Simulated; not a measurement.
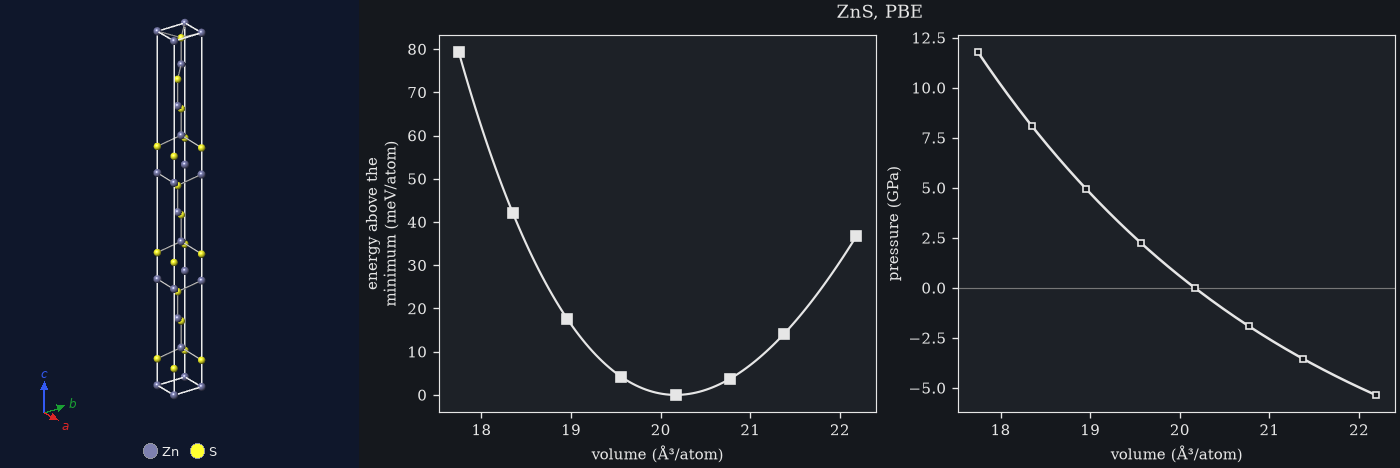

The figure shows the energy above the minimum and pressure against volume for ZnS, space group P3m1 (No. 156). The conventional cell is drawn beside the plot.

Cell as given: a = 3.848 Å, b = 3.848 Å, c = 31.449 Å, α = 90.00°, β = 90.00°, γ = 120.00°; 20 atoms.

How it was computed, with an electronic-structure code: third-order Birch-Murnaghan fit to density functional energies at scaled volumes of the given relaxed cell, shape and atoms relaxed at each volume (as far as symmetry leaves them free); energies count from the fitted minimum; plane waves with PAW datasets, Γ-centred k mesh. Level: PBE, no spin polarisation.

| setting | value |
| --- | --- |
| wave cutoff | 420 eV |
| k mesh | 12×12×1 |
| occupations | Gaussian |
| smearing width | 0.02 eV |

> What equilibrium volume and bulk modulus follow from the curve?

A third-order Birch–Murnaghan fit gives V0 = 20.17 Å³/atom, B0 = 69.4 GPa and B′ = 4.4.

> What does the pressure do across the range?

It falls from 11.78 GPa at volume 17.747 Å³/atom to −5.35 GPa at 22.184 Å³/atom, and changes sign near 20.17 Å³/atom.

The computed values:

```
volume (Å³/atom)  energy above the minimum (meV/atom)  pressure (GPa)
          17.747                                 79.3           11.78
          18.352                                 42.0            8.07
          18.957                                 17.6            4.93
          19.562                                  4.2            2.26
          20.167                                  0.0            0.00
          20.772                                  3.7           -1.92
          21.377                                 14.1           -3.55
          22.184                                 36.7           -5.35
```

Wall-clock times with 20 atoms in the input, where recorded: PBE fixed-volume relaxation (7 runs), 91 s to 2.2 min each; PBE cell relaxation, 4.5 min. They ran on 4 threads of Intel Xeon at 2.5 GHz (Skylake/Cascade Lake). Launch command: `dft run input.yaml --threads 4 --pin off --max-ram 10240MiB --backend cpu --events-out ev --progress --plain --runs-dir out`. Each time covers all that its run computed. The hosts were shared, so the times are rough. The program was a development build.
